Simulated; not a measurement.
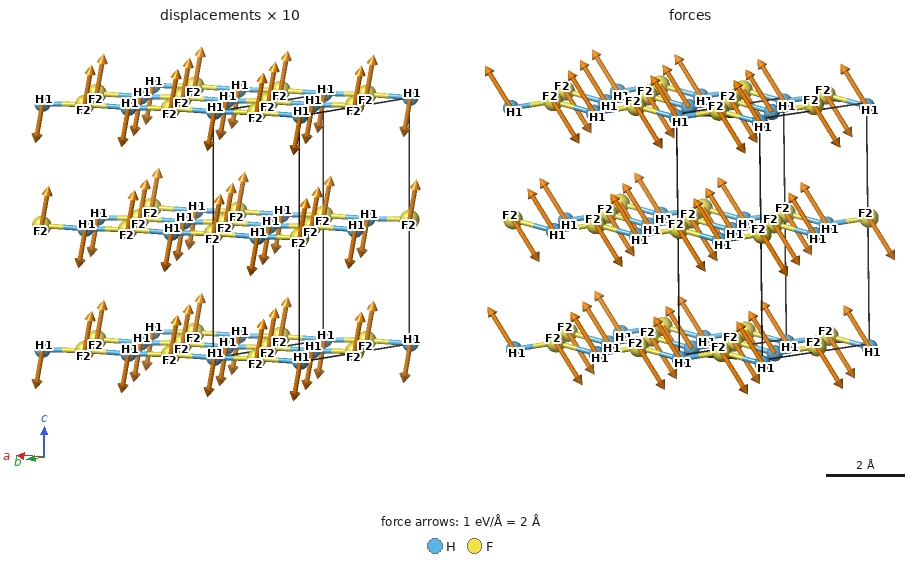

Left: a symmetric starting cell of HF (made from another compound by putting F in place of Br), with orange arrows for the displacements applied to it (without the part that the change of the cell carries along). Right: the displaced structure with the computed forces. Besides, the cell is strained by −1.3 % along [3 1 3], −3.4 % roughly along [2 −3 1], −4.1 % roughly along [3 0 −1] (volume −8.5 %). A ball-and-stick model of the conventional cell (4 times the calculation's cell), repeated 3 × 1 × 1 with one cell outlined, seen from a free direction. Lengths and directions refer to the drawn axes.

Level of theory: DFT PBEsol, scalar-relativistic, plane waves, PAW. Set-up: plane-wave cutoff 420 eV; k-point mesh 10 × 8 × 8; occupations gaussian; smearing width 0.02 eV; no spin polarisation.

### How do the forces relate to the distortion?

Atoms are displaced by 0.11 Å relative to the cell: F2 0.11 Å roughly along [−1 0 2], H1 0.11 Å roughly along [1 0 −2]. No relaxation follows. The starting cell wasn't computed here and needn't be at equilibrium, so pressure and forces aren't due to the change alone. Some distances before and after: F–H 1.286 → 1.211 Å, F–H 1.229 → 1.258 Å. The space group stays P1 (No. 1). The pressure is −11.0 GPa (not all of it need come from the change, since the unchanged cell can be under pressure at this level too). The principal stresses (compression positive) are 0.4 GPa along b, −1.2 GPa along c, −32.1 GPa along a. The largest forces, 0.65 eV/Å, act on H1 and F2; on H1 it points along [2 0 1]. The forces point partly back along the displacements (cosine −0.66).

The PBEsol single point behind this (2 atoms in its input) needed 14 s of wall time on one thread (processor not recorded). Command: `dft run input.yaml --threads 1 --pin off --max-ram 1331MiB --backend cpu --events-out ev --progress --plain --runs-dir out`. The program was a development build.
